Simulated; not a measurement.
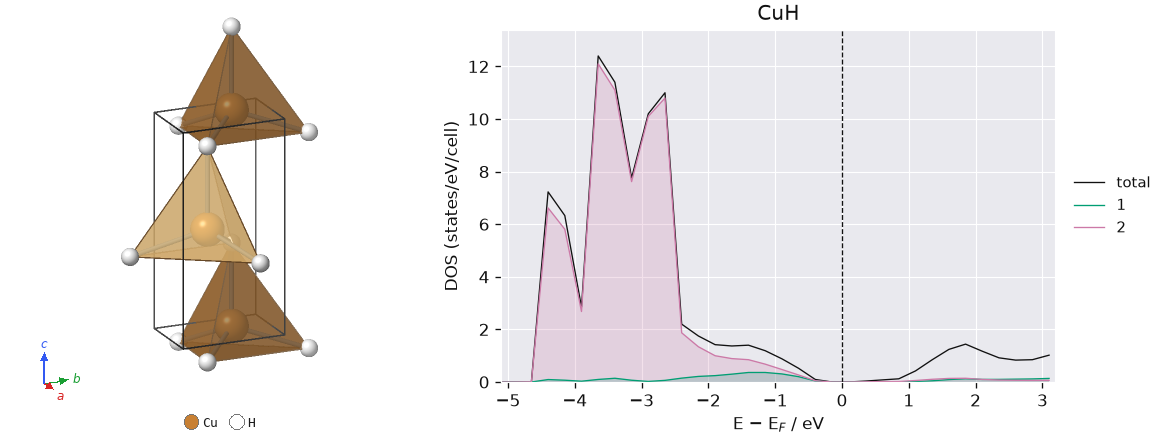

Density of states, beside the structure. Energies are counted from the Fermi level. The partial curves are projected on Löwdin-orthogonalised atomic shells; they sum to less than the total at higher energies, where shells without a projector contribute.

Structure: CuH, space group P6_3mc (No. 186), 4 atoms in the cell.

Computed with an electronic-structure code: DFT with LDA, PAW plane waves, no spin polarisation, 13×13×7 k mesh, 420 eV cutoff, Fermi-Dirac smearing of 0.1 eV.

> Assign each number in the legend. The candidates: Cu 3d, H 1s.

1 is H 1s; 2 is Cu 3d.

> Metal or insulator, going by the density of states?

There is a gap; over the k points computed it is 0.45 eV.

The cell is at −12 GPa in this functional.

Time and hardware: the run behind this (4 atoms in its input) took 55 s on one thread (processor not recorded). The program was a development build.
